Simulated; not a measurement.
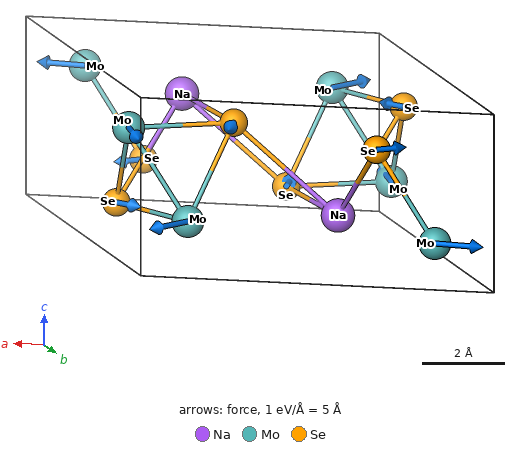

Starting geometry of a crystal of NaMo$_{3}$Se$_{3}$ (set up in P6_3/m) with the computed forces as blue arrows. The picture is a ball-and-stick view of the cell of the calculation, seen from a free direction.

The calculation used DFT PBE+D3(BJ), scalar-relativistic, plane waves, PAW.

Input
```yaml
crystal:
  lattice:
    - [8.87795793, 0.0, 0.0]
    - [-4.438978965, 7.6885371011, 0.0]
    - [0.0, 0.0, 4.522261]
  atoms:
    - { symbol: Na, position: [0.33333333, 0.66666667, 0.25] }
    - { symbol: Na, position: [0.66666667, 0.33333333, 0.75] }
    - { symbol: Mo, position: [0.815319, 0.840843, 0.25] }
    - { symbol: Mo, position: [0.025524, 0.184681, 0.25] }
    - { symbol: Mo, position: [0.159157, 0.974476, 0.25] }
    - { symbol: Mo, position: [0.184681, 0.159157, 0.75] }
    - { symbol: Mo, position: [0.974476, 0.815319, 0.75] }
    - { symbol: Mo, position: [0.840843, 0.025524, 0.75] }
    - { symbol: Se, position: [0.950434, 0.634195, 0.25] }
    - { symbol: Se, position: [0.683761, 0.049566, 0.25] }
    - { symbol: Se, position: [0.365805, 0.316239, 0.25] }
    - { symbol: Se, position: [0.049566, 0.365805, 0.75] }
    - { symbol: Se, position: [0.316239, 0.950434, 0.75] }
    - { symbol: Se, position: [0.634195, 0.683761, 0.75] }
basis:
  ecutwfc: 420
kpoints:
  mp_grid: { grid: [6, 6, 8] }
hamiltonian:
  xc: pbe
  dispersion: d3bj
scf:
  occupations: { method: gaussian, width: 0.1 }
output:
  forces: true
  stress: true
  eigenvalues: true
relax:
  adjacent_minimum: "off"
  f_tol: 0.02
  max_steps: 70
  cell: { stress_tol: 0.1 }
```

Launched with:
```bash
dft run input.yaml --threads 2 --pin off --max-ram 5120MiB --backend cpu --events-out ev --progress --plain --runs-dir out
```

What follows when this structure is relaxed?

It isn't relaxed: the largest force vector, on Mo atoms, is 0.26 eV/Å. The final displacements have little in common with the starting forces (cosine between the two patterns −0.02). The largest moves relative to the cell, 0.28 Å, are those of Se9, Se10, Se11, Se12, Se13 and Se14. Se14 goes along [−3 1 0]. Largest moves by element: Se 0.28 Å, Mo 0.15 Å. Na stays in place. The volume changes by −10.4 %, with a = b 8.878 → 8.448 Å (−4.8 %), c 4.522 → 4.474 Å (−1.1 %). Some distances before and after: Na1–Se12 3.445 → 3.140 Å, Na1–Se10 3.265 → 3.327 Å, Mo3–Se14 2.720 → 2.690 Å, Mo3–Se10 2.639 → 2.613 Å. The space group stays P6_3/m (No. 176). The energy falls by 33.7 meV per atom in 5 accepted moves (6 points after the start). Largest force component: 0.25 eV/Å at the start, 0.0034 eV/Å at the end. Pressure: −3.87 GPa at the start and −0.03 GPa at the end. The SCF was repeated once at an unchanged geometry on a basis and grid sized afresh for the cell, which shifted the energy by 0.3 meV per atom at most. Cost: 6.9 min on 2 threads of Arm Neoverse V1 (shared host), peak memory 1.4 GiB.
